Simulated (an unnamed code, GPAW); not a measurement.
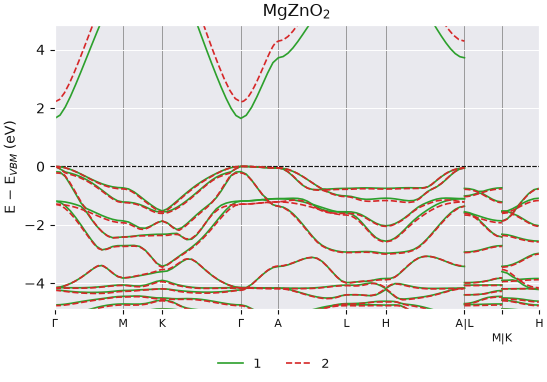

Band structures of MgZnO2, space group P3m1 (No. 156), 4 atoms in the cell (a = 3.306 Å, c = 5.209 Å (hexagonal axes)), by two methods on the same cell. Each is counted from its own valence-band top.

Question: Which curve is which? The methods: LDA (GPAW), r2SCAN (unnamed code).

Answer: 1 is LDA (GPAW); 2 is r2SCAN (unnamed code). LDA (GPAW) gives a gap of 1.64 eV along the path and r2SCAN (unnamed code) gives a gap of 2.21 eV along the path.

Settings. LDA (GPAW): the program's PAW data sets (release 1.2.1) made for this functional, no spin polarisation, no spin-orbit coupling, 8×8×4 k mesh, 800 eV cutoff, Fermi-Dirac smearing of 0.05 eV (GPAW 26.7.0). r2SCAN (unnamed code): unnamed-code PAW, no spin polarisation, no spin-orbit coupling, 9×9×5 k mesh, 500 eV cutoff, Fermi-Dirac smearing of 0.05 eV (unnamed code).

The two runs differ in program as well. The cell is at −5 GPa in r2SCAN (unnamed code) and −10 GPa in LDA (GPAW). LDA, GGA and most meta-GGA functionals understate gaps. The cell comes from a database of computed structures, and whether it is the stable form of this composition wasn't checked. r2SCAN (unnamed code): the PAW data sets were made with another functional.

Wall time with 4 atoms in the input: r2SCAN band structure in the unnamed code, 20 s on one thread of Intel Xeon at 2.3 GHz. Time covers all that its run computed. The hosts were shared with other jobs. The unnamed code was a development build.
